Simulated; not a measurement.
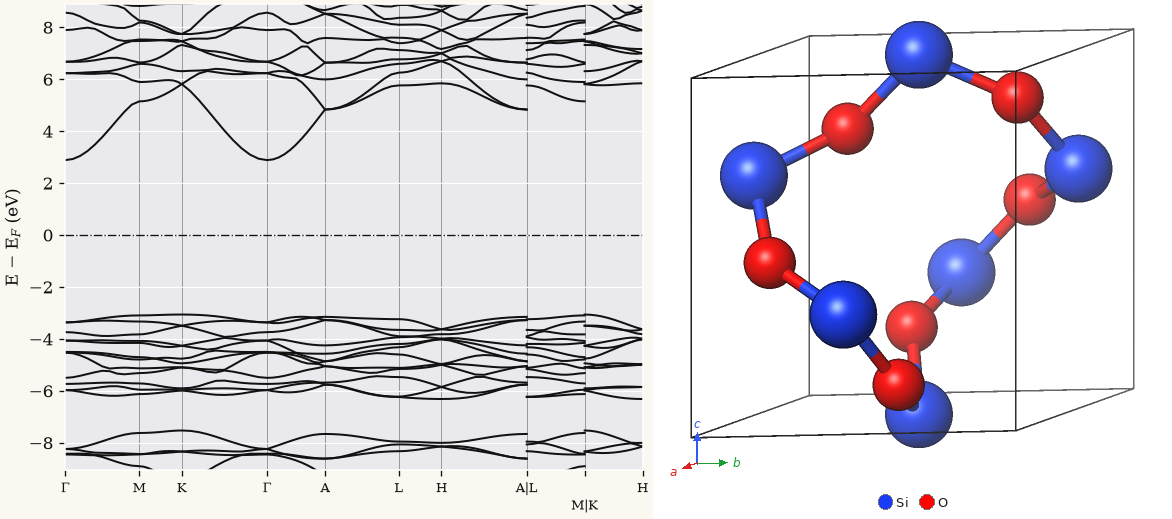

Band structure, beside the structure. Energies are counted from the Fermi level.

System: SiO2, space group P3_221 (No. 154), 9 atoms in the cell.

```cif
data_structure
_symmetry_space_group_name_H-M 'P3_221'
_symmetry_Int_Tables_number 154
_cell_length_a 4.9166
_cell_length_b 4.9166
_cell_length_c 5.4316
_cell_angle_alpha 90.000
_cell_angle_beta 90.000
_cell_angle_gamma 120.000
_cell_volume 113.71
loop_
_atom_site_label
_atom_site_type_symbol
_atom_site_symmetry_multiplicity
_atom_site_Wyckoff_symbol
_atom_site_fract_x
_atom_site_fract_y
_atom_site_fract_z
_atom_site_occupancy
Si1 Si 3 a 0.46880 0.00000 0.66667 1
O1 O 6 c 0.73144 0.14454 0.45218 1
```

PBE, built-in PAW, no spin polarisation, no spin-orbit coupling, 6×6×5 k mesh, 420 eV cutoff, Fermi-Dirac smearing of 0.05 eV.

**What does the band structure say about the gap?**

The material is gapped. The gap along this path is 5.95 eV and indirect, from the valence-band top at K to the conduction-band bottom at Γ; the smallest direct gap is 6.23 eV, between Γ and A. At M the top valence band lies only 0.03 eV lower.

**How many bands meet at the valence-band top?**

The top valence level at K is a single band, not degenerate (spin aside).

**What are the direct gaps at K, L and H?**

The direct gaps are 8.87 eV at K, 9.00 eV at L and 9.47 eV at H.

LDA, GGA and most meta-GGA functionals understate gaps. The cell is at 6 GPa in this functional.

Time and hardware: the PBE band structure behind this (9 atoms in its input) took 35 s on 4 threads of AMD EPYC (Zen 3), with a peak memory of 0.57 GiB. The command was `dft run input.yaml --threads 4 --pin off --max-ram 11264MiB --backend cpu --events-out ev --progress --plain --runs-dir out`. The host was shared, and the program was a development build.
